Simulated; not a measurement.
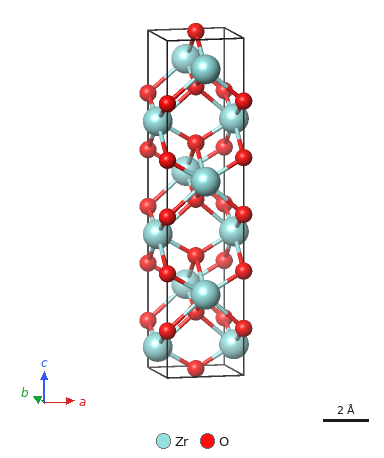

Structure drawing (ball-and-stick), viewed slightly off an axis. The wireframe shows the conventional unit cell.

The box has a = 3.57 Å, b = 3.58 Å, c = 15.46 Å, α = 90.00°, β = 90.00°, γ = 90.00°.

The composition is Zr6O11.

Q: Which of the 230 space groups is it?

A: Pmm2 (No. 25).

Q: How many neighbours does O have, and of what kind?

A: Four Zr in a distorted tetrahedral arrangement at about 2.0 to 2.4 Å.

Q: Describe the connectivity.

A: The bonds build a three-dimensional framework.

Its origin is a structure listed in the Materials Project. The geometry was optimised with DFT PBEsol, scalar-relativistic, plane waves, PAW.

Timing: the PBEsol cell relaxation behind this (17 atoms in its input) took 5.9 min on 4 threads of Intel Xeon at 2.7 GHz, with a peak memory of 1.6 GiB. The host was shared with other jobs. The program was a development build.
